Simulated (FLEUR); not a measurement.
# Energy of KBr along an even scaling of the cell

System: KBr (Fm-3m, 2 atoms in the cell).
Method: Kohn-Sham DFT of a periodic cell, r2SCAN, all-electron, no spin polarisation (FLEUR MaX-R8.1 (later development tree)).

The 5 runs differ only in the geometry, by an even scaling of the cell at fixed fractional positions. The structure derives from an entry of the Crystallography Open Database.

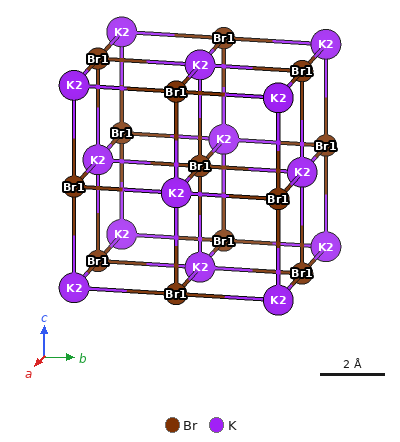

Figure 1. The structure of run 3 (ball-and-stick view of the cell 4 times as large as that of the calculation, set on its symmetry axes, seen slightly off an axis; atoms are numbered from 1 in the order of the input).

### Input of run 3
```
<?xml version="1.0" encoding="UTF-8" standalone="no"?>
<fleurInput fleurInputVersion="0.39">
   <comment>
      KBr                                                                                                 
   </comment>
   <calculationSetup>
      <cutoffs Kmax="4.1" Gmax="12.7" GmaxXC="12.7" numbands="0"/>
      <scfLoop itmax="80" minDistance="0.0001" maxIterBroyd="30" imix="Anderson" alpha="0.05" precondParam="0.0" spinf="2.0" sdNocoIR="T"/>
      <coreElectrons ctail="F" frcor="F" kcrel="0" coretail_lmax="0"/>
      <xcFunctional name="LibXC" relativisticCorrections="F">
         <LibXCName exchange="mgga_x_r2scan" correlation="mgga_c_r2scan"/>
         <AuxGGA exchange="117" correlation="130"/>
      </xcFunctional>
      <magnetism jspins="1"/>
      <soc l_soc="F" theta="0.0" phi="0.0" spav="F"/>
      <expertModes spex="0" secvar="F"/>
      <geometryOptimization l_f="F" forcealpha="1.0" forcemix="BFGS" epsdisp="0.00001" epsforce="0.00001"/>
      <ldaU l_linMix="F" mixParam="0.05" spinf="1.0"/>
   </calculationSetup>
   <cell>
      <bzIntegration valenceElectrons="26.0" mode="hist" fermiSmearingEnergy="0.00183747">
         <kPointListSelection listName="default-1"/>
         <!-- k-points included here -->
         <xi:include xmlns:xi="http://www.w3.org/2001/XInclude" href="kpts.xml"> </xi:include>
      </bzIntegration>
      <!-- symmetry operations included here -->
      <xi:include xmlns:xi="http://www.w3.org/2001/XInclude" href="sym.xml"> </xi:include>
      <bulkLattice scale="1.0000000000">
         <bravaisMatrix>
            <row-1>    0.0000000000000000     6.2360962111799996     6.2360962111799996</row-1>
            <row-2>    6.2360962111799996     0.0000000000000000     6.2360962111799996</row-2>
            <row-3>    6.2360962111799996     6.2360962111799996     0.0000000000000000</row-3>
         </bravaisMatrix>
      </bulkLattice>
   </cell>
   <atomSpecies>
      <species name="Bromine (Br)" element="Br" atomicNumber="35">
         <mtSphere radius="2.66" gridPoints="879" logIncrement="0.014"/>
         <atomicCutoffs lmax="10" lnonsphr="10"/>
         <electronConfig flipSpins="F">
            <coreConfig>(1s1/2) (2s1/2) (2p1/2) (2p3/2) (3s1/2) (3p1/2) (3p3/2)</coreConfig>
            <valenceConfig>(3d3/2) (3d5/2) (4s1/2) (4p1/2) (4p3/2)</valenceConfig>
            <stateOccupation state="(4p1/2)" spinUp="0.833333" spinDown="0.833333"/>
            <stateOccupation state="(4p3/2)" spinUp="1.666667" spinDown="1.666667"/>
         </electronConfig>
         <energyParameters s="4" p="4" d="4" f="4"/>
         <lo type="SCLO" l="2" n="3" eDeriv="0"/>
         <lo type="SCLO" l="2" n="3" eDeriv="1"/>
         <lo type="SCLO" l="0" n="4" eDeriv="2"/>
         <lo type="SCLO" l="1" n="4" eDeriv="2"/>
         <lo type="SCLO" l="3" n="4" eDeriv="2"/>
      </species>
      <species name="Potassium (K)" element="K" atomicNumber="19">
         <mtSphere radius="2.66" gridPoints="879" logIncrement="0.014"/>
         <atomicCutoffs lmax="10" lnonsphr="10"/>
         <electronConfig flipSpins="F">
            <coreConfig>(1s1/2) (2s1/2) (2p1/2) (2p3/2)</coreConfig>
            <valenceConfig>(3s1/2) (3p1/2) (3p3/2) (4s1/2)</valenceConfig>
            <stateOccupation state="(4s1/2)" spinUp="0.500000" spinDown="0.500000"/>
         </electronConfig>
         <energyParameters s="4" p="3" d="3" f="4"/>
         <lo type="SCLO" l="0" n="3" eDeriv="0"/>
         <lo type="HELO" l="1" n="4" eDeriv="0"/>
         <lo type="HELO" l="1" n="4" eDeriv="1"/>
         <lo type="SCLO" l="2" n="3" eDeriv="2"/>
         <lo type="SCLO" l="3" n="4" eDeriv="2"/>
      </species>
   </atomSpecies>
   <atomGroups>
      <atomGroup species="Bromine (Br)">
         <relPos label="                   1">1.000/2.000 1.000/2.000 1.000/2.000</relPos>
         <force calculate="T" relaxXYZ="TTT"/>
      </atomGroup>
      <atomGroup species="Potassium (K)">
         <relPos label="                   2">.0000000000 .0000000000 .0000000000</relPos>
         <force calculate="T" relaxXYZ="TTT"/>
      </atomGroup>
   </atomGroups>
   <output dos="F" band="F" slice="F">
      <checks vchk="F" cdinf="F"/>
      <bandDOS minEnergy="-.5*Htr" maxEnergy="0.5*Htr" sigma="0.015" storeEVData="T"/>
      <vacuumDOS vacdos="F" integ="F" star="F" nstars="0" locx1="0.0" locy1="0.0" locx2="0.0" locy2="0.0" nstm="0" tworkf="0.0"/>
      <unfoldingBand unfoldBand="F" supercellX="1" supercellY="1" supercellZ="1"/>
      <plotting iplot="0" polar="F">
         <plot TwoD="T" vec1="  1.0  0.0  0.0" vec2="  0.0  1.0  0.0" vec3="  0.0  0.0  1.0" zero="  0.0  0.0  0.0" file="plot"/>
      </plotting>
      <chargeDensitySlicing numkpt="0" minEigenval="0.0" maxEigenval="0.0" nnne="0" pallst="F"/>
      <specialOutput eonly="F"/>
      <moessbauerParams electricFieldGradient="T" isomerShift="T" coreHyperfine="T" valenceHyperfine="T"/>
      <magneticCircularDichroism mcd="F" energyLo="-10.0" energyUp="0.0"/>
   </output>
  <!-- We include the file relax.xml here to enable relaxations (see documentation) -->
  <xi:include xmlns:xi="http://www.w3.org/2001/XInclude" href="relax.xml"> <xi:fallback/> </xi:include>
</fleurInput>
```

Command:
```bash
inpgen -f crystal.txt -profile fastHighL; fleur_MPI
```

Run 2 has the same physical settings and fractional positions; its lattice vectors (Å) are:
```
   0.000000    3.255400    3.255400
   3.255400    0.000000    3.255400
   3.255400    3.255400    0.000000
```

### Results, with one run withheld

```csv
run,volume per atom (Å³),"free energy per atom, from the lowest run given (meV)",gap on the mesh (eV)
1,33.781,8.77,5.23
2,34.500,?,?
3,35.937,0.00,5.05
4,37.374,1.38,4.93
5,38.093,4.31,4.90
```

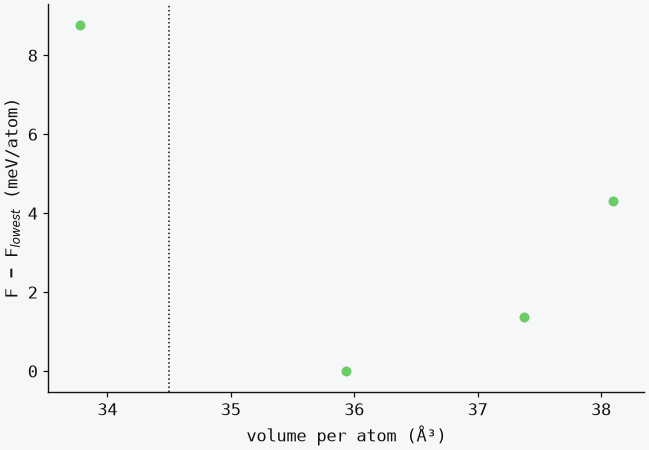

Figure 2. Free energy per atom of the runs given; the dotted line marks run 2.

Fit the runs given and predict run 2.

A quadratic polynomial in V^(−2/3) (the Birch–Murnaghan form), fitted to the 4 runs given, misses them by at most 0.17 meV per atom. With x = V^(−2/3) − 0.09133 Å⁻², it reads F = −0.18919 − 31.558 x + 4.7847e+05 x² (meV per atom). At run 2 it gives 4.11 meV per atom, and the run itself gives 3.92. The fit has its minimum at 36.211 Å³ per atom, where V d²F/dV² gives 15.7 GPa: the bulk modulus at this level, since symmetry fixes the shape and the positions. The gap on the mesh goes, without turning, from 5.23 eV in run 1 to 4.90 eV in run 5; run 2 has 5.16 eV. These are gaps of this functional on this mesh, which can miss the band edges; they aren't the measured gap.

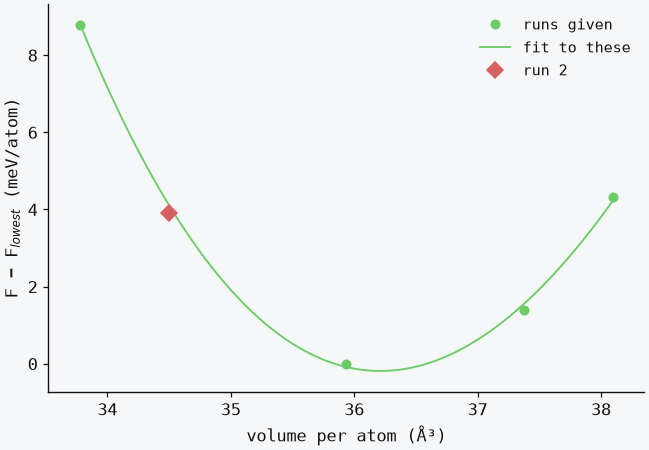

Figure 3. The fit and the withheld run.

### End of the output (run 2)
```
[...]
The functional 'Perdew, Burke & Ernzerhof' is a correlation functional, it belongs to the 'GGA' family and is defined in the reference(s):
[1] J. P. Perdew, K. Burke, and M. Ernzerhof.,  Phys. Rev. Lett. 77, 3865 (1996)
[2] J. P. Perdew, K. Burke, and M. Ernzerhof.,  Phys. Rev. Lett. 78, 1396 (1997)
 Using same functional for VXC and EXC

 Iteration:    11   Distance:       0.00394204 me/bohr^3
The functional 'Hammer, Hansen, and Norskov' is an exchange functional, it belongs to the 'GGA' family and is defined in the reference(s):
[1] B. Hammer, L. B. Hansen, and J. K. Nørskov.,  Phys. Rev. B 59, 7413 (1999)
The functional 'Perdew, Burke & Ernzerhof' is a correlation functional, it belongs to the 'GGA' family and is defined in the reference(s):
[1] J. P. Perdew, K. Burke, and M. Ernzerhof.,  Phys. Rev. Lett. 77, 3865 (1996)
[2] J. P. Perdew, K. Burke, and M. Ernzerhof.,  Phys. Rev. Lett. 78, 1396 (1997)
 Using same functional for VXC and EXC

 Iteration:    12   Distance:       0.00044174 me/bohr^3
The functional 'Hammer, Hansen, and Norskov' is an exchange functional, it belongs to the 'GGA' family and is defined in the reference(s):
[1] B. Hammer, L. B. Hansen, and J. K. Nørskov.,  Phys. Rev. B 59, 7413 (1999)
The functional 'Perdew, Burke & Ernzerhof' is a correlation functional, it belongs to the 'GGA' family and is defined in the reference(s):
[1] J. P. Perdew, K. Burke, and M. Ernzerhof.,  Phys. Rev. Lett. 77, 3865 (1996)
[2] J. P. Perdew, K. Burke, and M. Ernzerhof.,  Phys. Rev. Lett. 78, 1396 (1997)
 Using same functional for VXC and EXC

 Iteration:    13   Distance:       0.00017398 me/bohr^3
The functional 'Hammer, Hansen, and Norskov' is an exchange functional, it belongs to the 'GGA' family and is defined in the reference(s):
[1] B. Hammer, L. B. Hansen, and J. K. Nørskov.,  Phys. Rev. B 59, 7413 (1999)
The functional 'Perdew, Burke & Ernzerhof' is a correlation functional, it belongs to the 'GGA' family and is defined in the reference(s):
[1] J. P. Perdew, K. Burke, and M. Ernzerhof.,  Phys. Rev. Lett. 77, 3865 (1996)
[2] J. P. Perdew, K. Burke, and M. Ernzerhof.,  Phys. Rev. Lett. 78, 1396 (1997)
 Using same functional for VXC and EXC

 Iteration:    14   Distance:       0.00001889 me/bohr^3

 ********************************************************************
 Run finished successfully
 Stop message:
   all done
 ********************************************************************
```

Timing: 5 timed runs behind this (r2SCAN equation of state; inputs of 2 atoms) took 60 to 78 s of wall time each (median 68 s), on one thread of Arm Neoverse V1. The hosts were shared with other jobs.
